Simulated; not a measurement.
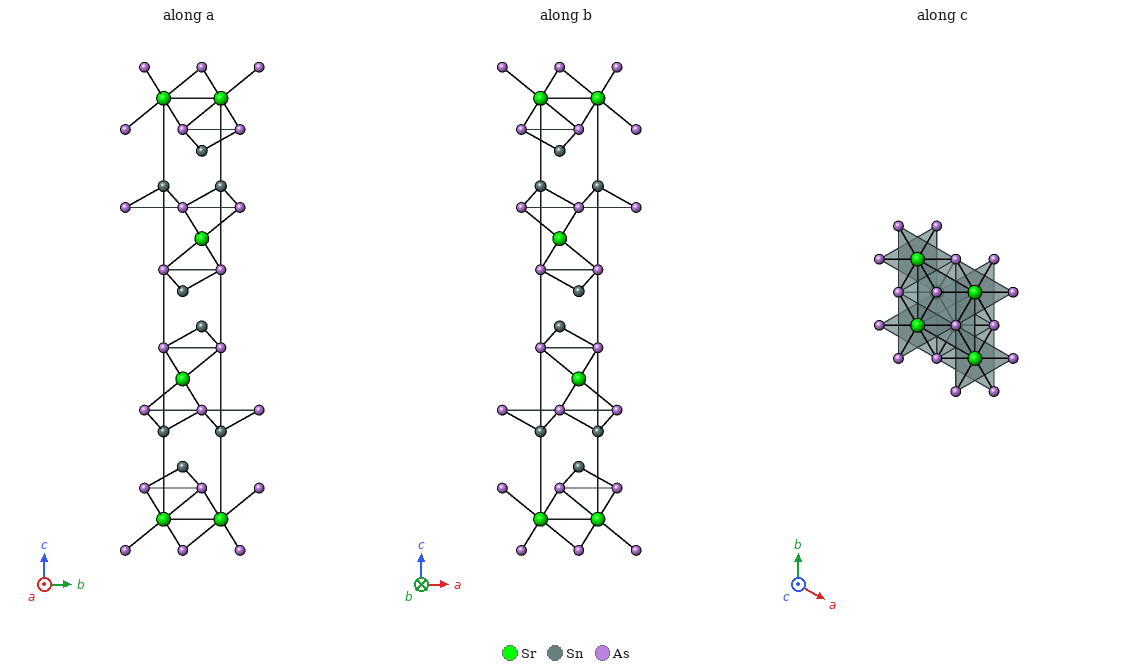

Drawn in the polyhedral manner and seen along the a axis, along the b axis and along the c axis. The wireframe shows the conventional unit cell. Some neighbours outside the box are added.

Contacts drawn as bonds: As–Sn up to 3.35 Å, As–Sr up to 3.95 Å (cut-off distances).

The composition is SrSn$_{2}$As$_{2}$.

### Give the coordination environment of Sr.

Six As in a distorted octahedral arrangement.

### How do the bonded atoms link up through the crystal?

The bonds build SrSn2As2 layers parallel to (001).

The model was built from a structure as deposited in the Crystallography Open Database. Earlier steps of the study, as a rule a relaxation of our own, may have changed the cell and positions, so they can lie some per cent off the listed ones. It was run through an electronic-structure code as a DFT input.

Timing: a run of the PBEsol single point behind this (5 atoms in its input) needed 12 s on one thread of Arm Neoverse V2, with a peak memory of 0.46 GiB. The host was shared with other jobs. The program was a development build.
